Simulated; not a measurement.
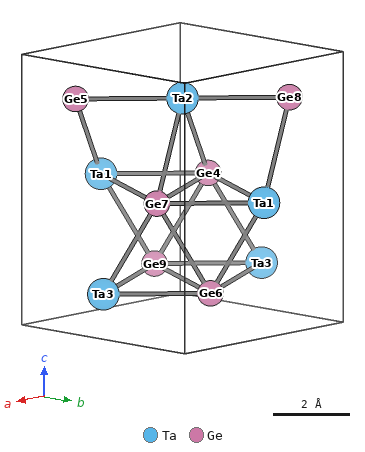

Starting structure of solid TaGe2 (set up in P6_222). The picture is a ball-and-stick view of the cell of the calculation, reduced to other axes, seen from a free direction. Lengths and directions refer to the drawn axes.

The start goes back to a measured structure.

These are results of DFT, PAW plane waves, r2SCAN, not measurements.

Input file:
```yaml
crystal:
  lattice:
    - [2.461409, 4.263281, 0.0]
    - [-2.461409, 4.263281, 0.0]
    - [0.0, 0.0, 7.595715]
  atoms:
    - { symbol: Ta, position: [0.5, 0.5, 0.5] }
    - { symbol: Ta, position: [0.5, 0.0, 0.83333] }
    - { symbol: Ta, position: [0.0, 0.5, 0.16667] }
    - { symbol: Ge, position: [0.167, 0.167, 0.5] }
    - { symbol: Ge, position: [0.833, 0.334, 0.83333] }
    - { symbol: Ge, position: [0.666, 0.167, 0.16667] }
    - { symbol: Ge, position: [0.833, 0.833, 0.5] }
    - { symbol: Ge, position: [0.167, 0.666, 0.83333] }
    - { symbol: Ge, position: [0.334, 0.833, 0.16667] }
  symmetry: { tolerance: 0.0003 }
kpoints:
  mp_grid: { grid: [8, 8, 5], shift: [0, 0, 0] }
magnetization:
  spin_polarized: false
scf:
  occupations: { method: fermi_dirac }
  lower_state_search: "off"
hamiltonian:
  pseudopotentials: { kind: paw }
  xc: r2scan
basis:
  ecutwfc: 500
  fft_grid_basis: typed
relax:
  max_steps: 60
  cell: { p_target: 20.0 }
  f_tol: 0.03
output:
  forces: true
  stress: true
  eigenvalues: true
  bader: true
  populations: true
  elf: true
  write_potential: true
  volumetric_format: npy
  dos:
    e_range: [-12, 8]
    de: 0.05
    projected: { site_lists: { Ge: [Ge], Ta: [Ta] } }
  write_density: true
checkpoint:
  read: saved_state
```

Launched with:
```bash
dft run input.yaml --threads 2 --pin off --max-ram 2560MiB --backend cpu --events-out ev --progress --plain --runs-dir out
```

**What does the optimiser find from here?**

Over 5 accepted moves (6 points after the start) the energy falls by 122 meV per atom. With the target pressure of 20 GPa, the enthalpy E + pV changes by −520 meV per atom. The largest force component goes from 0.21 to 0.0012 eV/Å. The pressure goes from −12.43 to 19.98 GPa. The SCF was repeated once at an unchanged geometry on a basis and grid sized afresh for the cell, which shifted the energy by 1.0 meV per atom at most. The largest moves relative to the cell, 0.034 Å, are those of Ge4, Ge5, Ge6, Ge7, Ge8 and Ge9. Ge9 goes along [−2 −1 0]. Ta stays in place. The drawn cell changes as follows: a = b 4.923 → 4.791 Å (−2.7 %), c 7.596 → 6.575 Å (−13.4 %); the volume changes by −18.0 %. Among the contacts that change: Ge4–Ge5 2.905 → 2.575 Å, Ta1–Ge5 2.903 → 2.600 Å, Ta1–Ta2 3.531 → 3.247 Å, Ge4–Ge7 2.848 → 2.704 Å. The space group stays P6_222 (No. 180).

The end point in the same view:

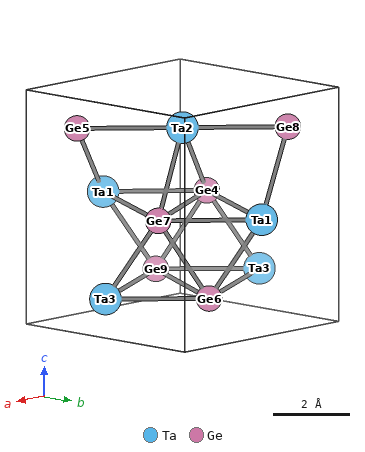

Cost: the run behind this (9 atoms in its input) needed 5.9 min of wall time on 2 threads of Arm Neoverse V1, with a peak memory of 0.89 GiB. The host was shared with other jobs. The program was a development build.
